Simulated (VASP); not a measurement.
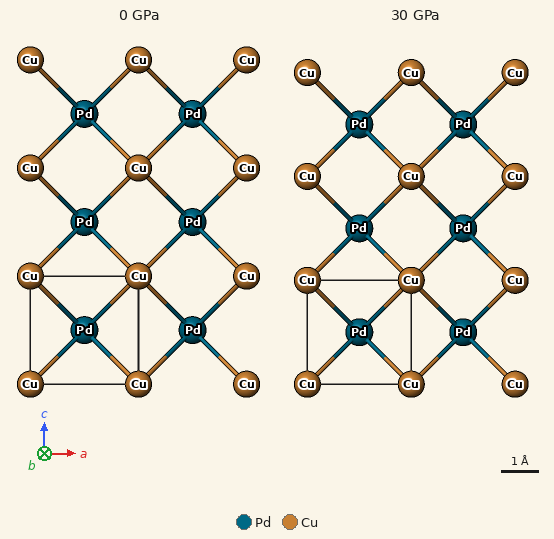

A crystal of CuPd (set up in Pm-3m), relaxed (cell and atoms) at several target pressures. The picture shows the first and the last member. The picture is a ball-and-stick view of the cell of the calculation, repeated 2 × 1 × 3 with one cell outlined, seen along the b axis.

Computed with VASP 6.6.1: PBEsol, VASP PAW PBE potentials, recommended. Settings: plane-wave cutoff 600 eV; k-point mesh 9 × 9 × 9; occupations fermi-dirac; smearing width 0.05 eV; no spin polarisation.

```json
{"pressure (GPa)": "0", "volume (Å³/atom)": "13.005", "a (Å)": "2.963"}
{"pressure (GPa)": "2", "volume (Å³/atom)": "12.881", "a (Å)": "2.953"}
{"pressure (GPa)": "5", "volume (Å³/atom)": "12.687", "a (Å)": "2.938"}
{"pressure (GPa)": "10", "volume (Å³/atom)": "?", "a (Å)": "?"}
{"pressure (GPa)": "20", "volume (Å³/atom)": "11.925", "a (Å)": "2.878"}
{"pressure (GPa)": "30", "volume (Å³/atom)": "11.541", "a (Å)": "2.847"}
```

### One row is withheld. What does the calculation give there?

Murnaghan's form V = V₀(1 + B′P/B₀)^(−1/B′), with V₀ = 13.005 Å³ from the row at zero pressure, fits the other rows with B₀ = 191 GPa and B′ = 4.38 (largest miss 0.008 Å³). At 10 GPa it gives 13.005 × (1 + 4.38 × 10/191)^(−1/4.38) = 12.406 Å³ per atom. The calculation gives 12.400 Å³/atom (a = 2.916 Å). The estimate is 0.006 Å³/atom too high. From the first member to the last: Cu–Pd 2.566 → 2.466 Å.

The whole series:

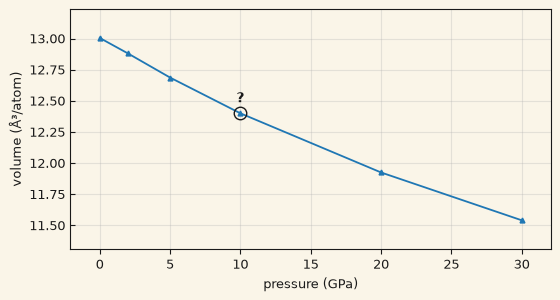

Time and hardware: 6 timed runs behind this (PBEsol cell relaxation; inputs of 2 atoms) took 28 s to 2 min of wall time each (median 40 s), on one MPI rank of Intel Xeon Platinum 8488C (Sapphire Rapids). Launch command: `mpirun -np 1 vasp_std > vasp.out`. The hosts were shared with other jobs.
